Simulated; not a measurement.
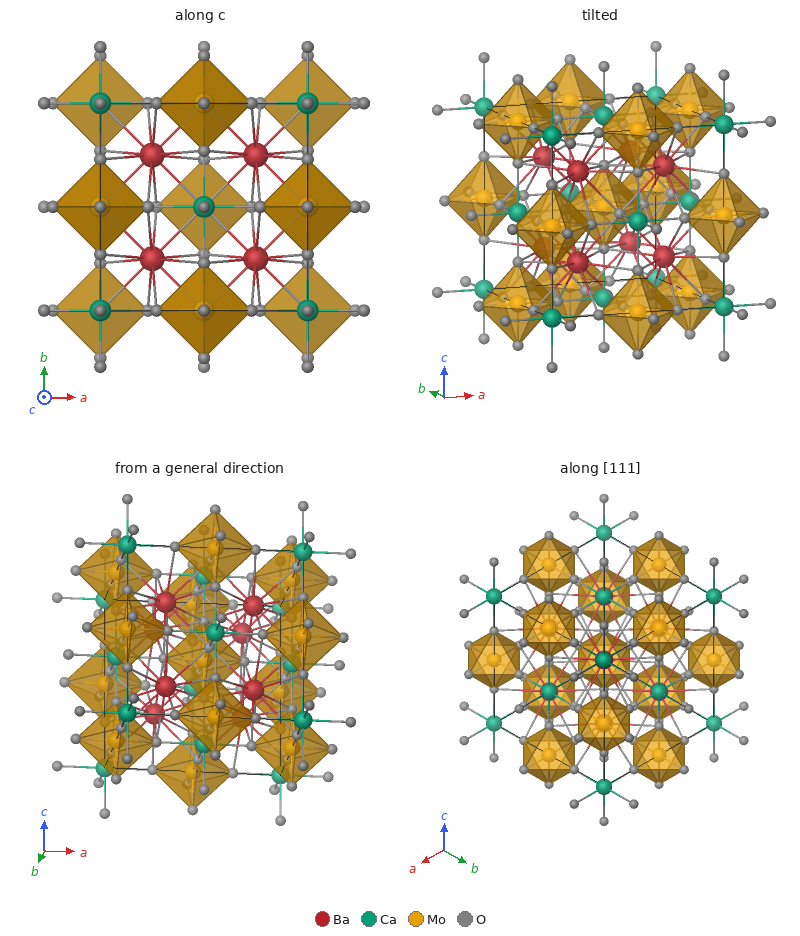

Shown here is a polyhedral view of the crystal, taken along the c axis, slightly off an axis, from a general direction and along [111]. Atoms at the boundary of the conventional unit cell (the box) are drawn once for each face, edge or corner they touch. Some atoms of the next cells are drawn as well.

Sticks join Ba–O up to 3.65 Å, Ca–O up to 2.87 Å, Mo–O up to 2.42 Å (cut-off distances).

The composition is Ba₂CaMoO₆.

### Which known structure type is this?

Double perovskite (elpasolite, K₂NaAlF₆ type).

### Describe the coordination of Mo.

Each Mo has six O in an octahedral arrangement.

### What are the neighbours of O?

Each O has four Ba, one Ca and one Mo in a distorted octahedral arrangement.

### Does the bonding give isolated units, chains, sheets or a framework?

With all bonds counted the structure is a three-dimensional framework. Leaving out the bonds to Ba and Ca, what remains is separate MoO6 groups.

### What are the polyhedra, and do they share corners, edges or faces?

The polyhedra are MoO6 octahedra; they share no atoms with one another.

The starting point was a structure listed in the Materials Project. Earlier steps of the study may have refined or changed the cell and positions. It went into a calculation with the program.

Timing: the run behind this (10 atoms in its input) took 38 s of wall time on one NVIDIA H100 GPU, with 2 threads of AMD EPYC 7R13 (Zen 3). The host was shared with other jobs. The program was a development build.
